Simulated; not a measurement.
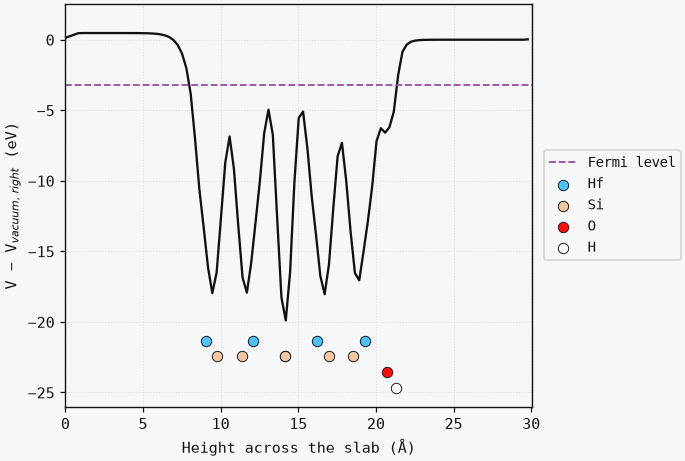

Plane-averaged electrostatic potential energy of an electron across the slab; circles at the bottom mark the heights of the atoms (positions after relaxation).

Structure: a (010) slab cut from HfSi2 (Cmcm), of composition Hf4Si6HO (not the bulk's), ended by Hf planes, 12 atoms in the cell.

Level of theory: DFT PBEsol, scalar-relativistic, plane waves, PAW, no spin polarisation, 8×8×1 k mesh, 420 eV cutoff, Gaussian smearing of 0.1 eV.

**What is the work function?**

The work function is 3.24 eV at the right face and 3.71 eV at the left.

**How thick are slab and vacuum?**

The outermost atoms are 12.2 Å apart, which leaves 17.8 Å of vacuum in a cell 30.1 Å high.

**Do the two faces differ, and what does that say about the slab's dipole?**

The vacuum level is 0.47 eV higher at the left than at the right, so the slab carries a dipole along its normal; the ramp in the vacuum, at or near the edge of the plot, is the dipole correction that keeps each side flat.

The electron count is odd and the run has no spin polarisation, so a magnetic state may lie lower. Spin-orbit coupling is left out, which matters for Hf.

A run of the PBEsol relaxation behind this (12 atoms in its input) took 6.5 min (wall time) on 4 threads of Arm Neoverse V1, with a peak memory of 1.4 GiB. The command was `dft run input.yaml --threads 4 --pin off --max-ram 10240MiB --backend cpu --events-out ev --progress --plain --runs-dir out`. The host was shared, so the time is rough. The program was a development build.
